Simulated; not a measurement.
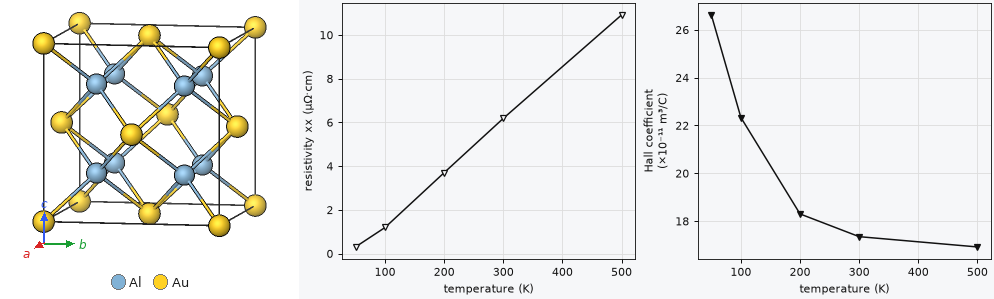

The plot gives the computed resistivity xx and Hall coefficient against temperature for Al₂Au, space group Fm-3m (No. 225). The conventional cell is drawn beside the plot.

The given structure:
```yaml
crystal:
  lattice:
    - [0.00000, 3.00226, 3.00226]
    - [3.00226, 0.00000, 3.00226]
    - [3.00226, 3.00226, 0.00000]
  atoms:
    - { symbol: Al, position: [0.25000, 0.25000, 0.25000] }
    - { symbol: Al, position: [0.75000, 0.75000, 0.75000] }
    - { symbol: Au, position: [0.00000, 0.00000, 0.00000] }
```

Calculation: plane-wave density functional theory, PAW datasets, Methfessel-Paxton smearing 0.2 eV: resistivity and Hall coefficient from the Boltzmann equation with scattering by harmonic phonons alone, displaced supercell. Level: PBEsol, no spin polarisation.

- PAW set: soft_2
- wave cutoff: 420 eV
- k mesh: 10×10×10
- supercell: (2, 2, 2)
- fine mesh: 20×20×20

The resistivity zz equals the resistivity xx.

Question: Read off the course of the resistivity xx.

Answer: It rises from 0.3 μΩ·cm at temperature 50 K to 10.9 μΩ·cm at 500 K.

Question: What does the Hall coefficient do across the range?

Answer: It falls from 26.62 ×10⁻¹¹ m³/C at temperature 50 K to 16.92 ×10⁻¹¹ m³/C at 500 K.

Question: What does the calculation give for the transport lambda xx?

Answer: 0.309.

Question: What does the calculation give for the transport lambda zz?

Answer: 0.309.

Note: no spin-orbit coupling, which matters for these elements; not converged in the fine mesh; small supercell, couplings not converged in it.

The PBEsol phonon run behind this took 2 min (wall time) on 8 threads of AMD EPYC 7R43 (Zen 3), with a peak memory of 3.1 GiB. Launch command: `dft run input.yaml --threads 8 --pin off --max-ram 15360MiB --backend cpu --events-out ev --progress --plain --runs-dir out`. The host was shared, and the program was a development build.
